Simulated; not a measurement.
# Run report: C$_{21}$O, geometry relaxation (part 3 of 3)

Continued. System: C$_{21}$O (slab, 22 atoms in the cell). Method: DFT PBE, scalar-relativistic, plane waves, PAW, PAW set soft_1, no spin polarisation; cutoff 420 eV, 5×8×1 k-mesh, Gaussian smearing of 0.05 eV. The structure derives from an entry of the Crystallography Open Database. The input holds or restrains some coordinates.

## Output, continued
```
  k-point 2: bands = ["-23.0272", "-20.6961", "-18.8513", "-16.4521", "-16.3636", "-16.2919", "-15.9800", "-14.7898", "-14.6484", "-14.6128", "-12.1720", "-12.0217", "-11.6466", "-11.5825", "-11.4218", "-10.5736", "-10.4115", "-10.3946", "-9.1103", "-8.3981", "-7.3483", "-7.2377", "-7.1860", "-6.6904", "-6.6369", "-6.3783", "-6.2535", "-5.9156", "-5.8041", "-5.5678", "-5.3843", "-5.3048", "-4.9113", "-4.7775", "-4.4675", "-4.2671", "-3.4319", "-3.2944", "-2.8941", "-2.5669", "-1.4401", "-0.7937", "-0.3985", "-0.0996", "0.2808", "0.4749", "0.7080", "1.3361", "2.9332", "3.5184", "5.0306", "5.5645", "6.1010", "6.4518", "6.5434", "6.5911", "6.8775", "7.2200", "7.2752", "7.3304", "7.4527", "7.8097", "7.9004", "8.3088", "8.6929", "8.7759", "8.9540"]
  k-point 20: bands = ["-23.0409", "-20.3980", "-19.5015", "-18.5456", "-17.6629", "-15.6196", "-14.7569", "-14.1132", "-13.8083", "-13.1710", "-12.5928", "-11.9797", "-11.3275", "-11.1590", "-10.7197", "-9.5500", "-8.9042", "-8.8371", "-8.5734", "-8.3661", "-8.1908", "-7.8825", "-7.2947", "-7.0892", "-6.8952", "-6.4420", "-6.3769", "-6.1542", "-6.0270", "-5.9342", "-5.6676", "-5.5087", "-5.3853", "-5.2214", "-4.9531", "-4.6438", "-4.1888", "-3.9714", "-3.8171", "-3.4068", "-3.0715", "-1.4452", "-0.8894", "-0.7605", "0.2694", "1.1668", "1.7649", "1.9770", "2.7579", "3.5743", "5.4198", "5.5908", "5.8463", "6.1335", "6.5353", "6.8729", "6.9772", "7.5118", "7.6876", "7.9697", "8.0960", "8.1796", "8.2589", "8.6475", "8.7141", "8.8445", "9.1373"]
--- Relaxed structure (7 steps of the walk, 7 accepted, 0 SCFs on fresh bases) ---
  F+E_penalty+E_count = -5819.45808060 eV   max|allowed force component| = 1.891e-2 eV/Å
  atoms:
    - { symbol: C, position: [0.24999999999999997, 0.0, 0.18579554749999994] }
    - { symbol: C, position: [0.75, 0.0, 0.18579554749999994] }
    - { symbol: C, position: [0.0, 0.24999999999999994, 0.18579554749999994] }
    - { symbol: C, position: [0.49999999999999994, 0.24999999999999994, 0.18579554749999994] }
    - { symbol: C, position: [0.0, 0.4999999999999999, 0.24444809489999997] }
    - { symbol: C, position: [0.49999999999999994, 0.4999999999999999, 0.24444809489999997] }
    - { symbol: C, position: [0.24999999999999997, 0.7499999999999998, 0.24444809489999997] }
    - { symbol: C, position: [0.75, 0.7499999999999998, 0.24444809489999997] }
    - { symbol: C, position: [0.24999999999999997, 0.0024640199999999995, 0.30282627049999994] }
    - { symbol: C, position: [0.75, 0.0024640199999999995, 0.30282627049999994] }
    - { symbol: C, position: [0.0, 0.24753597999999996, 0.30282627049999994] }
    - { symbol: C, position: [0.49999999999999994, 0.24753597999999996, 0.30282627049999994] }
    - { symbol: C, position: [0.0, 0.5097084337999999, 0.36310877739999997] }
    - { symbol: C, position: [0.49999999999999994, 0.5097084337999999, 0.36310877739999997] }
    - { symbol: C, position: [0.24999999999999997, 0.7402915661999999, 0.36310877739999997] }
    - { symbol: C, position: [0.75, 0.7402915661999999, 0.36310877739999997] }
    - { symbol: C, position: [0.24999999999999997, 0.029493193199999997, 0.41242158109999993] }
    - { symbol: C, position: [0.75, 0.029493193199999997, 0.41242158109999993] }
    - { symbol: C, position: [0.0, 0.22050680679999995, 0.41242158109999993] }
    - { symbol: C, position: [0.49999999999999994, 0.22050680679999995, 0.41242158109999993] }
    - { symbol: C, position: [0.375, 0.5294931931999999, 0.4761067252867123] }
    - { symbol: O, position: [0.375, 0.5294931931999999, 0.5298954108922682] }
```

## Trajectory as extended XYZ (Å, eV, eV/Å), 5 of the 7 frames kept, from step=1 to step=7
```
22
Lattice="5.0509 0.0000 0.0000 0.0000 3.5715 0.0000 0.0000 0.0000 21.5290" Properties=species:S:1:pos:R:3:forces:R:3 step=1 energy=-5819.26882
C     1.2627    0.0000    4.0000   -0.0711   4.4313   1.0646
C     3.7882    0.0000    4.0000   -0.0718   4.2409   1.0880
C     0.0000    0.8929    4.0000    0.0868  -4.2945   1.0945
C     2.5255    0.8929    4.0000    0.0545  -4.3809   1.0403
C     0.0000    1.7858    5.2627   -0.0182   0.9477  -1.1197
C     2.5255    1.7858    5.2627    0.0240   0.9970  -1.1229
C     1.2627    2.6787    5.2627   -0.0087  -0.9865  -1.1205
C     3.7882    2.6787    5.2627    0.0015  -0.9332  -1.0910
C     1.2627    0.0088    6.5196   -0.0271  -0.1436  -0.1142
C     3.7882    0.0088    6.5196   -0.0069  -0.0811  -0.0359
C     0.0000    0.8841    6.5196    0.0105   0.0623   0.0572
C     2.5255    0.8841    6.5196    0.0207   0.1166   0.0567
C     0.0000    1.8204    7.8174    0.0088  -0.1021  -0.2614
C     2.5255    1.8204    7.8174   -0.0542  -0.4089  -0.7117
C     1.2627    2.6440    7.8174    0.0805   0.5958  -0.4700
C     3.7882    2.6440    7.8174   -0.0832   0.2151  -0.1965
C     1.2627    0.1053    8.8790   -0.5209  -1.4284   0.2537
C     3.7882    0.1053    8.8790    0.4113  -0.0534   0.5455
C     0.0000    0.7876    8.8790   -0.0778  -0.1664   0.7262
C     2.5255    0.7876    8.8790    0.0520   0.8056   0.7318
C     1.8941    1.8911   10.6190    0.1069   0.8328  -0.0935
O     1.8941    1.8911   11.7690    0.0825  -0.2664  -0.3215
22
Lattice="5.0509 0.0000 0.0000 0.0000 3.5715 0.0000 0.0000 0.0000 21.5290" Properties=species:S:1:pos:R:3:forces:R:3 step=3 energy=-5819.40622
C     1.2627    0.0000    4.0000   -0.0966   4.4808   1.0734
C     3.7882    0.0000    4.0000   -0.1085   4.2151   1.1199
C     0.0000    0.8929    4.0000    0.1297  -4.2727   1.1090
C     2.5255    0.8929    4.0000    0.0732  -4.4245   1.0576
C     0.0000    1.7858    5.2627   -0.0145   0.9360  -1.1290
C     2.5255    1.7858    5.2627    0.0365   0.9645  -1.1683
C     1.2627    2.6787    5.2627   -0.0173  -0.9794  -1.1712
C     3.7882    2.6787    5.2627   -0.0068  -0.9200  -1.1059
C     1.2627    0.0088    6.5196   -0.0203  -0.2286  -0.1171
C     3.7882    0.0088    6.5196   -0.0204  -0.0803  -0.0734
C     0.0000    0.8841    6.5196    0.0098   0.0510   0.0582
C     2.5255    0.8841    6.5196    0.0271   0.2702   0.0582
C     0.0000    1.8204    7.8174    0.0100  -0.0813  -0.3420
C     2.5255    1.8204    7.8174   -0.0778  -0.7623  -1.5579
C     1.2627    2.6440    7.8174    0.0836   0.8398  -0.9425
C     3.7882    2.6440    7.8174   -0.0817   0.2561  -0.2029
C     1.2627    0.1053    8.8790   -0.4983  -2.6248   0.3905
C     3.7882    0.1053    8.8790    0.9173  -0.2077   0.8190
C     0.0000    0.7876    8.8790   -0.3661  -0.0788   1.0402
C     2.5255    0.7876    8.8790   -0.4216   2.0967   1.6716
C     1.8941    1.8911   10.3963    0.3489   0.8323  -0.9547
O     1.8941    1.8911   11.5456    0.0939  -0.2818   0.3676
22
Lattice="5.0509 0.0000 0.0000 0.0000 3.5715 0.0000 0.0000 0.0000 21.5290" Properties=species:S:1:pos:R:3:forces:R:3 step=4 energy=-5819.44835
C     1.2627    0.0000    4.0000   -0.1150   4.5611   1.0775
C     3.7882    0.0000    4.0000   -0.1394   4.2221   1.1379
C     0.0000    0.8929    4.0000    0.1648  -4.2815   1.1147
C     2.5255    0.8929    4.0000    0.0872  -4.4975   1.0605
C     0.0000    1.7858    5.2627   -0.0135   0.9382  -1.1327
C     2.5255    1.7858    5.2627    0.0425   0.9378  -1.2044
C     1.2627    2.6787    5.2627   -0.0199  -0.9738  -1.2079
C     3.7882    2.6787    5.2627   -0.0112  -0.9294  -1.1142
C     1.2627    0.0088    6.5196   -0.0203  -0.3075  -0.1435
C     3.7882    0.0088    6.5196   -0.0368  -0.0611  -0.1022
C     0.0000    0.8841    6.5196    0.0168   0.0273   0.0555
C     2.5255    0.8841    6.5196    0.0394   0.4239   0.0172
C     0.0000    1.8204    7.8174    0.0385  -0.0746  -0.3821
C     2.5255    1.8204    7.8174   -0.0694  -1.0542  -2.5112
C     1.2627    2.6440    7.8174    0.0713   1.0162  -1.4652
C     3.7882    2.6440    7.8174   -0.1048   0.3038  -0.1718
C     1.2627    0.1053    8.8790   -0.4638  -3.6722   0.2640
C     3.7882    0.1053    8.8790    1.2638  -0.3153   0.9905
C     0.0000    0.7876    8.8790   -0.5340  -0.0447   1.2027
C     2.5255    0.7876    8.8790   -0.9127   3.2501   2.1874
C     1.8941    1.8911   10.2001    0.6304   0.7717   0.8489
O     1.8941    1.8911   11.3653    0.0861  -0.2404  -0.5213
22
Lattice="5.0509 0.0000 0.0000 0.0000 3.5715 0.0000 0.0000 0.0000 21.5290" Properties=species:S:1:pos:R:3:forces:R:3 step=5 energy=-5819.45779
C     1.2627    0.0000    4.0000   -0.1104   4.5368   1.0762
C     3.7882    0.0000    4.0000   -0.1313   4.2182   1.1342
C     0.0000    0.8929    4.0000    0.1557  -4.2770   1.1137
C     2.5255    0.8929    4.0000    0.0837  -4.4745   1.0588
C     0.0000    1.7858    5.2627   -0.0136   0.9369  -1.1317
C     2.5255    1.7858    5.2627    0.0412   0.9458  -1.1933
C     1.2627    2.6787    5.2627   -0.0194  -0.9761  -1.1971
C     3.7882    2.6787    5.2627   -0.0104  -0.9259  -1.1113
C     1.2627    0.0088    6.5196   -0.0202  -0.2843  -0.1338
C     3.7882    0.0088    6.5196   -0.0310  -0.0683  -0.0946
C     0.0000    0.8841    6.5196    0.0140   0.0350   0.0568
C     2.5255    0.8841    6.5196    0.0355   0.3784   0.0343
C     0.0000    1.8204    7.8174    0.0277  -0.0761  -0.3717
C     2.5255    1.8204    7.8174   -0.0764  -0.9663  -2.2023
C     1.2627    2.6440    7.8174    0.0782   0.9626  -1.2945
C     3.7882    2.6440    7.8174   -0.0969   0.2896  -0.1832
C     1.2627    0.1053    8.8790   -0.4743  -3.3645   0.3223
C     3.7882    0.1053    8.8790    1.1631  -0.2894   0.9414
C     0.0000    0.7876    8.8790   -0.4859  -0.0493   1.1590
C     2.5255    0.7876    8.8790   -0.7642   2.9152   2.0676
C     1.8941    1.8911   10.2585    0.5458   0.7919  -0.1389
O     1.8941    1.8911   11.4151    0.0892  -0.2582   0.0909
22
Lattice="5.0509 0.0000 0.0000 0.0000 3.5715 0.0000 0.0000 0.0000 21.5290" Properties=species:S:1:pos:R:3:forces:R:3 step=7 energy=-5819.45808
C     1.2627    0.0000    4.0000   -0.1112   4.5401   1.0761
C     3.7882    0.0000    4.0000   -0.1326   4.2186   1.1346
C     0.0000    0.8929    4.0000    0.1572  -4.2778   1.1141
C     2.5255    0.8929    4.0000    0.0843  -4.4779   1.0593
C     0.0000    1.7858    5.2627   -0.0135   0.9372  -1.1319
C     2.5255    1.7858    5.2627    0.0414   0.9448  -1.1948
C     1.2627    2.6787    5.2627   -0.0195  -0.9758  -1.1987
C     3.7882    2.6787    5.2627   -0.0105  -0.9263  -1.1117
C     1.2627    0.0088    6.5196   -0.0202  -0.2876  -0.1346
C     3.7882    0.0088    6.5196   -0.0318  -0.0672  -0.0956
C     0.0000    0.8841    6.5196    0.0145   0.0339   0.0568
C     2.5255    0.8841    6.5196    0.0360   0.3850   0.0324
C     0.0000    1.8204    7.8174    0.0293  -0.0757  -0.3735
C     2.5255    1.8204    7.8174   -0.0758  -0.9788  -2.2458
C     1.2627    2.6440    7.8174    0.0773   0.9703  -1.3184
C     3.7882    2.6440    7.8174   -0.0978   0.2913  -0.1819
C     1.2627    0.1053    8.8790   -0.4730  -3.4091   0.3145
C     3.7882    0.1053    8.8790    1.1784  -0.2937   0.9485
C     0.0000    0.7876    8.8790   -0.4927  -0.0482   1.1660
C     2.5255    0.7876    8.8790   -0.7859   2.9640   2.0879
C     1.8941    1.8911   10.2501    0.5573   0.7890   0.0156
O     1.8941    1.8911   11.4081    0.0890  -0.2562  -0.0189
```

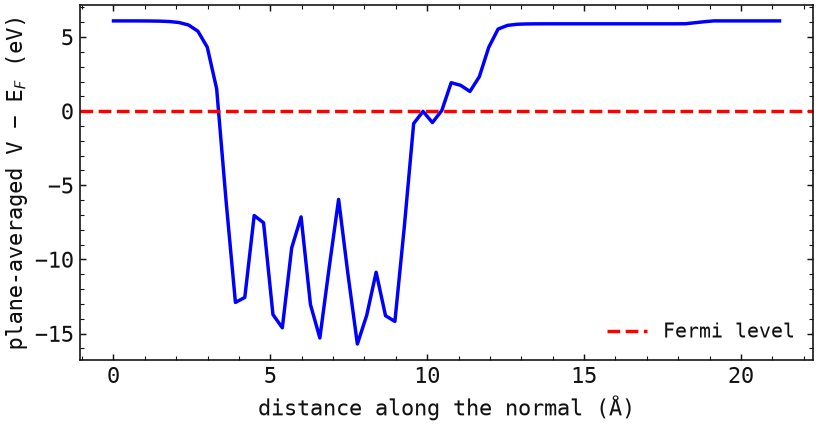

Plane average of the electrostatic potential energy of an electron across the cell, from the Fermi level. The vacuum level lies 5.89 eV above the Fermi level on the upper side and 6.09 eV on the lower.

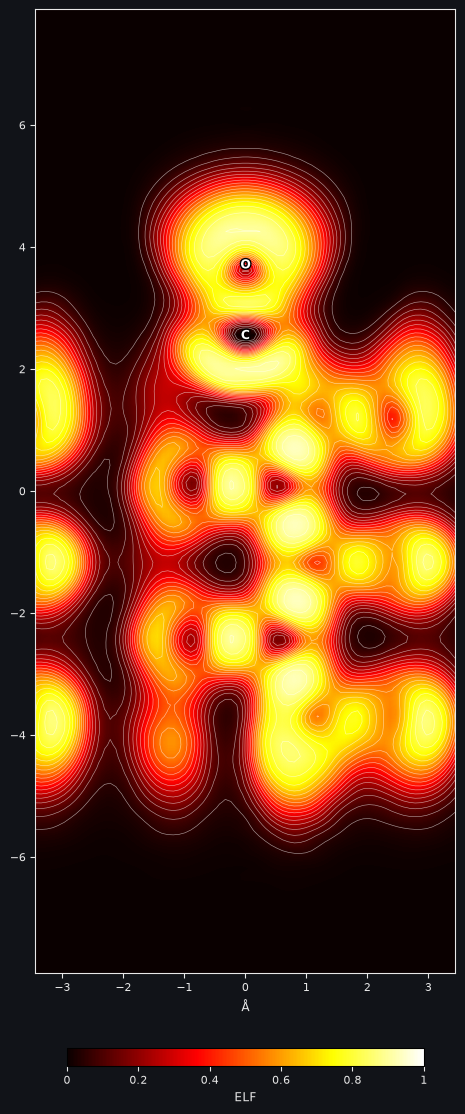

Electron localisation function on the (110) plane of the calculation cell, a cut from vacuum to vacuum. The section cuts through C and O sites. C–O (1.16 Å): the ELF peaks at about 0.85 between the atoms (inside overlapping PAW spheres, so only a guide); a double or triple bond. The plotted fields are those of the smooth pseudo-waves, so they aren't physical inside the PAW spheres.

This output came from the following input.

## The input
```yaml
crystal:
  lattice:
    - [5.0509324483, 0.0, 0.0]
    - [0.0, 3.5715485855, 0.0]
    - [0.0, 0.0, 21.529041219]
  atoms:
    - { symbol: C, position: [0.25, 0.0, 0.1857955475] }
    - { symbol: C, position: [0.75, 0.0, 0.1857955475] }
    - { symbol: C, position: [0.0, 0.25, 0.1857955475] }
    - { symbol: C, position: [0.5, 0.25, 0.1857955475] }
    - { symbol: C, position: [0.0, 0.5, 0.2444480949] }
    - { symbol: C, position: [0.5, 0.5, 0.2444480949] }
    - { symbol: C, position: [0.25, 0.75, 0.2444480949] }
    - { symbol: C, position: [0.75, 0.75, 0.2444480949] }
    - { symbol: C, position: [0.25, 0.00246402, 0.3028262705] }
    - { symbol: C, position: [0.75, 0.00246402, 0.3028262705] }
    - { symbol: C, position: [0.0, 0.24753598, 0.3028262705] }
    - { symbol: C, position: [0.5, 0.24753598, 0.3028262705] }
    - { symbol: C, position: [0.0, 0.5097084338, 0.3631087774] }
    - { symbol: C, position: [0.5, 0.5097084338, 0.3631087774] }
    - { symbol: C, position: [0.25, 0.7402915662, 0.3631087774] }
    - { symbol: C, position: [0.75, 0.7402915662, 0.3631087774] }
    - { symbol: C, position: [0.25, 0.0294931932, 0.4124215811] }
    - { symbol: C, position: [0.75, 0.0294931932, 0.4124215811] }
    - { symbol: C, position: [0.0, 0.2205068068, 0.4124215811] }
    - { symbol: C, position: [0.5, 0.2205068068, 0.4124215811] }
    - { symbol: C, position: [0.375, 0.5294931932, 0.4932426442] }
    - { symbol: O, position: [0.375, 0.5294931932, 0.5466588642] }
basis:
  ecutwfc: 420
kpoints:
  mp_grid: { grid: [5, 8, 1] }
hamiltonian:
  xc: pbe
  pseudopotentials: { kind: paw, paw: { folder: soft_1 } }
scf:
  occupations: { method: gaussian, width: 0.05 }
output:
  forces: true
  eigenvalues: true
  write_density: true
  write_potential: true
  elf: true
  volumetric_format: npy
relax:
  adjacent_minimum: "off"
  f_tol: 0.025
  max_steps: 16
  constraints:
    - { sites: [0, 1, 2, 3, 4, 5, 6, 7, 8, 9, 10, 11, 12, 13, 14, 15, 16, 17, 18, 19] }
    - { sites: [20, 21], fix: xy }
efield:
  axis: 3
  dipole_correction: true
  ramp_width: 0.04
```

Run as:
```bash
dft run input.yaml --threads 2 --pin off --max-ram 6144MiB --backend cpu --events-out ev --progress --plain --runs-dir out
```

## Results in brief

| quantity | value |
| --- | --- |
| outcome | converged under the restraints of the input |
| electrons treated | 90 |
| free energy | −5819.4581 eV |
| work function, top face | 5.89 eV |
| work function, bottom face | 6.09 eV |
| Fermi energy | 0.343 eV |
| gap on the k-point mesh | none (metallic) |
| final volume | 388.38 Å³ |
| work function (upper face) | 5.89 eV |
| largest force (length of the vector) at the end, held atoms and coordinates included | 4.667 eV/Å |
| hardware | 2 threads of Arm Neoverse N1, 98 GiB of memory available, shared host |
| wall time | 7.4 min (CPU time 15 min) |
| peak memory | 0.96 GiB |

Warnings of the run: the exchange-correlation potential is rough where the density is thin.
